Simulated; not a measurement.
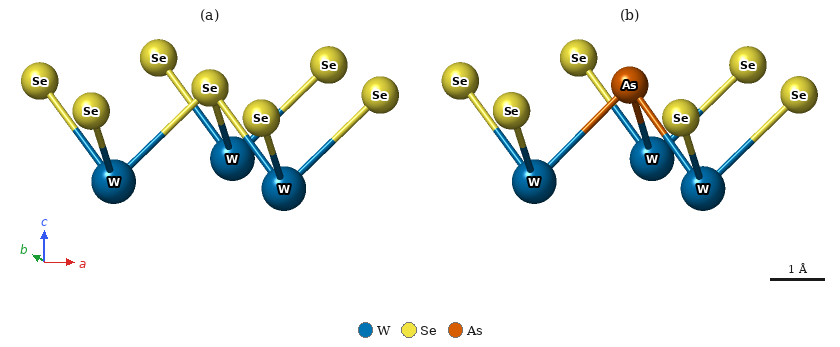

Left: perfect WSe2. Right: the same region with one point defect, after relaxing the atoms in a supercell of 36 sites. Style: ball-and-stick. Shown: the atoms within 3.3 Å of one point, slightly off an axis.

All numbers below come from DFT PBE+D3(BJ), scalar-relativistic, plane waves, PAW. (plane-wave cutoff 420 eV; k-point mesh 2 × 2 × 2; occupations gaussian; smearing width 0.01 eV; mesh shifted by (0.5, 0.5, 0.5); no spin polarisation) The cell is small and the k-mesh coarse, so the numbers are rough. A uniform background neutralises the charged cell. The axes drawn are those of the host's conventional cell.

### What kind of defect was made?

A selenium atom is replaced by arsenic.

The charge state of the cell is −1.

### How does the lattice respond?

In the host the Se atom has 3 W at 2.53 Å; the As atom ends with 3 W at 2.56 Å.

Wall time of the runs with 36 atoms in the input, where recorded: PBE+D3(BJ) single point, 14 s; PBE+D3(BJ) relaxation, 96 s. They ran on 4 threads of Intel Xeon 6975P-C (Granite Rapids). This isn't a like-for-like benchmark. The machines were shared, so the times are rough. The program was a development build.
